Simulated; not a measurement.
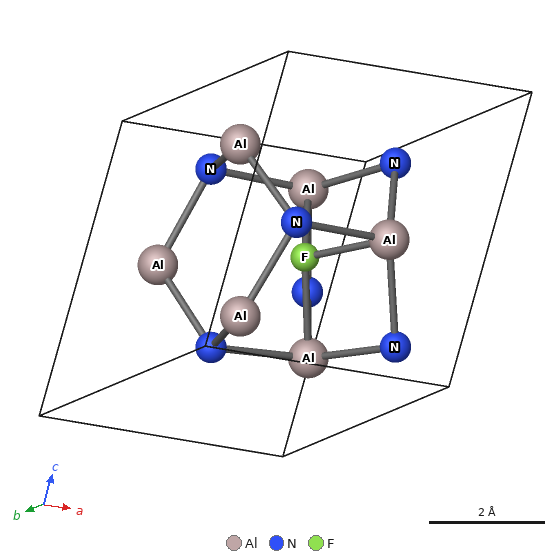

An orthographic ball-and-stick view of the structure, from a general direction. The parallelepiped is the supercell. The host is AlN, in a cell of 12 sites, and the cell is neutral.

Question: How does this supercell depart from the perfect host?

Answer: An interstitial fluorine atom. It is bonded to three Al in a trigonal pyramidal arrangement at about 1.9 Å.

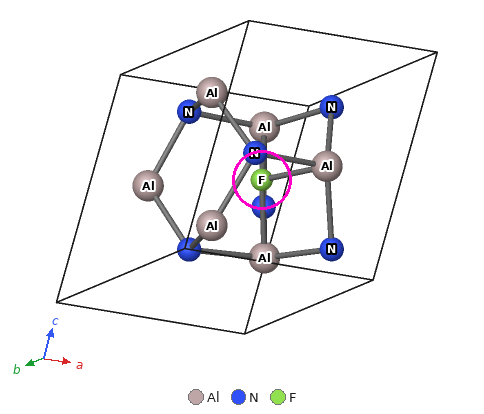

The same cell with a ring at the defect's site.

The atoms were relaxed in the host's cell with DFT PBE, scalar-relativistic, plane waves, PAW.

Cost: the PBE relaxation behind this (13 atoms in its input) took 9.5 s of wall time on 4 threads of Intel Xeon Platinum 8488C (Sapphire Rapids), with a peak memory of 0.52 GiB. The machine was shared, and the program was a development build.
